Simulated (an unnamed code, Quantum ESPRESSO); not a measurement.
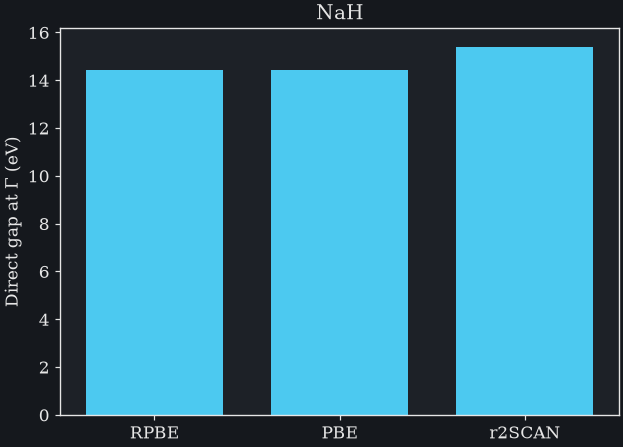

Direct gap at Γ, by several methods on one cell of rocksalt NaH, space group Fm-3m (No. 225), 2 atoms in the primitive cell; cubic a = 4.780 Å. All runs are without spin-orbit coupling and carry no moments. The smallest gap is indirect or lies off these points.

How do the methods rank at Γ?

From low to high: RPBE 14.41, PBE 14.41, r2SCAN 15.40 eV. Too close to rank are RPBE against PBE.

```csv
method,program,Γ (eV)
RPBE,unnamed-code LAPW,14.41
PBE,unnamed-code LAPW,14.41
r2SCAN,Quantum ESPRESSO,15.40
```

Settings. RPBE: RPBE with D4 dispersion, all-electron LAPW, 9×9×9 k mesh, Fermi-Dirac smearing of 0.02 eV (unnamed code). PBE: all-electron LAPW, 9×9×9 k mesh, Fermi-Dirac smearing of 0.05 eV (unnamed code). r2SCAN: SG15 PBE 1.2, 7×7×7 k mesh, 952 eV cutoff, Fermi-Dirac smearing of 0.05 eV (Quantum ESPRESSO 7.5).

These are three of the 5 methods that were run on this cell. The runs come from different programs and meshes, which adds differences of its own. LDA, GGA and most meta-GGA functionals understate gaps. r2SCAN: the potentials were made for another functional. Over all k points computed the smallest gap is 4.34 eV in RPBE, 4.13 eV in PBE and 4.94 eV in r2SCAN, and a mesh with an odd division can miss a smaller one.

Wall-clock times with 2 atoms in the input: RPBE+D4 single point in the unnamed code, 1.7 s on one thread of Arm Neoverse V2; PBE single point in the unnamed code, 3 s on one thread of Intel Xeon Platinum 8259CL (Skylake/Cascade Lake). Each time covers all that its run computed. The hosts were shared, so the times are rough. The unnamed code was a development build.
